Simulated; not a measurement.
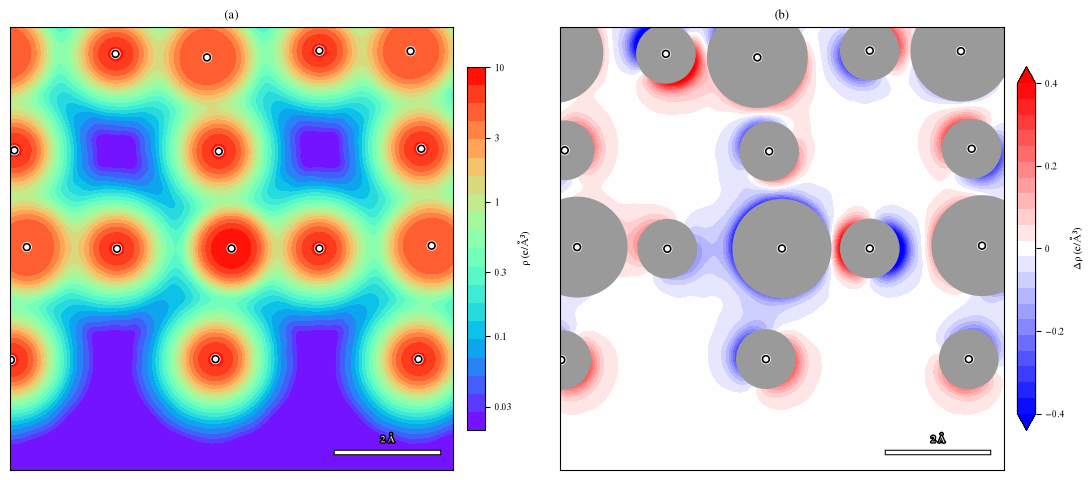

A point defect in Nb2O5, in a 42-site supercell (relaxed): (a) valence pseudo-density and (b) its difference from the perfect crystal, on a plane through the defect site (centre) and two of its neighbours; periodic copies of the defect may show near the edges. Circles mark nuclei; grey discs cover the cores in (b).

Host space group C2/m; k mesh 2×2×1, Gaussian smearing of 0.05 eV; spin-polarised. The host cell comes from a database of computed structures, not from a measurement. Periodic copies of the defect are only 7.8 Å apart, so its states may overlap. The defect started at one place with small seeded moments; other sites and spin states weren't tried.

These are results of DFT PBE, scalar-relativistic, plane waves, PAW, not measurements.

> Which defect is it: interstitial H, an oxygen vacancy or Ti on a niobium site?

Ti on a niobium site: the site holds an atom whose density differs from that of its host twins. Counted by group (filled d shells left out), the cell holds 1 valence electron fewer than the perfect one, and no moment. The electron count is odd, yet no moment remains: both spins share partly filled bands (by smearing, or filled at some k-points only), which isn't shown to be the ground state.

Time and hardware: 3 timed runs behind this (inputs of 42 atoms) took 7.5 s to 3.4 min of wall time each, on 4 threads of Arm Neoverse V2. Launch command: `dft run input.yaml --threads 4 --pin off --max-ram 10240MiB --backend cpu --events-out ev --progress --plain --runs-dir out`. The machines were shared, so the times are rough. The program was a development build.
